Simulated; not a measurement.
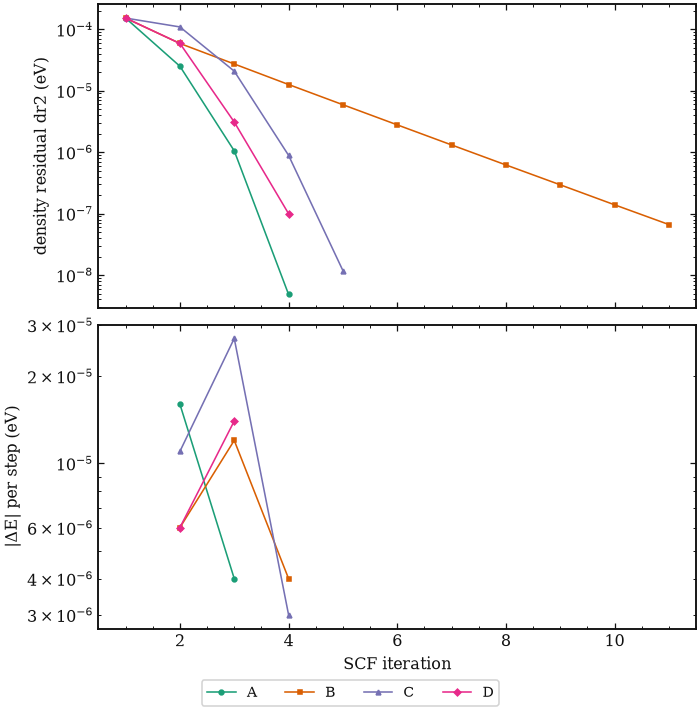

The same cell was run with different SCF settings; each curve is one run.
Mg (Im-3m, 1 atom in the cell; far from its equilibrium volume); DFT, PBE, PAW, plane waves, scalar-relativistic; cutoff 420 eV, 14×14×14 k-mesh, Fermi–Dirac smearing of 0.05 eV.
All start from atomic densities corrected by a trained network.
Iteration limit: 50.

A: Broyden, beta 0.5, history 3, no preconditioner
B: linear mixing, beta 0.3, no preconditioner
C: Broyden, beta 0.1, history 2, no preconditioner
D: Broyden, beta 0.3, history 16, no preconditioner

Q: Which runs converged, and in how many iterations?

A: Run A converged in 4 iterations. Run D converged in 4 iterations. Run C converged in 5 iterations. Run B converged in 11 iterations.

The converged runs agree in energy within 1 meV per atom.

Run times: 4 timed runs behind this took 0.51 to 0.65 s of wall time each, on 2 threads of Arm Neoverse V1. The hosts were shared with other jobs. The program was a development build.
